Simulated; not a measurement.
ZnSe (slab)

```
CELL_PARAMETERS angstrom
3.98327 0.00000 0.00000
0.00000 5.63320 0.00000
0.00000 0.00000 26.94982
ATOMIC_POSITIONS crystal
Zn 0.50000 0.56005 0.29659
Se 0.00000 0.75774 0.27195
Zn 0.00000 0.98250 0.34857
Se 0.50000 0.23455 0.35318
Zn 0.50000 0.48846 0.42692
Se 0.00000 0.74038 0.42528
Zn 0.00000 0.98605 0.50000
Se 0.50000 0.23660 0.50000
Zn 0.50000 0.48846 0.57308
Se 0.00000 0.74038 0.57472
Zn 0.00000 0.98250 0.65143
Se 0.50000 0.23455 0.64682
Zn 0.50000 0.56005 0.70341
Se 0.00000 0.75774 0.72805
```

These are results of DFT PBEsol, scalar-relativistic, plane waves, PAW, not measurements.

The density is the valence pseudo-density of a PAW calculation; it isn't the true density close to the nuclei.

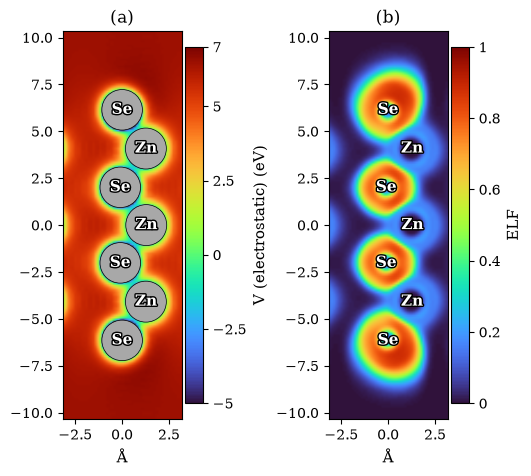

Figure 1. (a) electrostatic potential (local pseudopotential plus Hartree) felt by an electron; (b) ELF on the (100) plane of the calculation cell, a cut from vacuum to vacuum. Grey discs cover the atomic cores in the potential map.

What do the fields say about this system?

Answer. Atoms in the plane: Se and Zn.
Zn–Se (2.42 Å): the ELF is about 0.60 at the midpoint.
Zn–Se (2.48 Å): the ELF is about 0.60 at the midpoint.
The ELF also peaks beside Se, away from the bonds: lone-pair regions.
Outside the cores the potential energy rises away from the atoms and is highest in the vacuum; its zero is arbitrary.

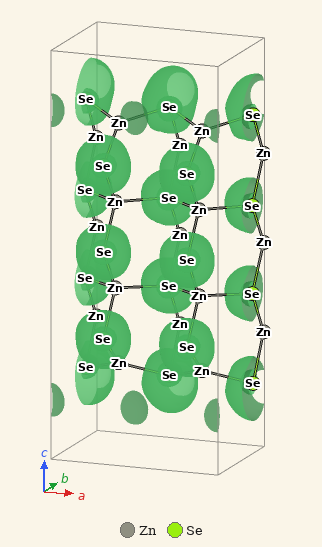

Figure 2. Isosurface of the ELF at 0.65 (green), seen slightly off an axis. Core shells and regions of very low density are left out. Sticks mark near contacts.

Where are the electrons localised?

Answer. The surface consists of seven regions wrapped around Se (the valence shell of each), counted in one cell of 14 atoms. Counts are for one cell; the picture repeats the cell along the surface. Along the contacts the grid gives the following. Zn–Se (2.38 Å): the ELF is about 0.60 at the midpoint.

Metal or insulator at this level of theory?

Answer. It is gapped, with a Kohn–Sham gap of 1.7 eV at the computed k-points, an upper bound to the gap of this method.

The PBEsol relaxation behind this (14 atoms in its input) took 3.8 min on 2 threads of Intel Xeon 6975P-C (Granite Rapids), with a peak memory of 1.5 GiB. The command was `dft run input.yaml --threads 2 --pin off --max-ram 5120MiB --backend cpu --events-out ev --progress --plain --runs-dir out`. The host was shared, and the program was a development build.
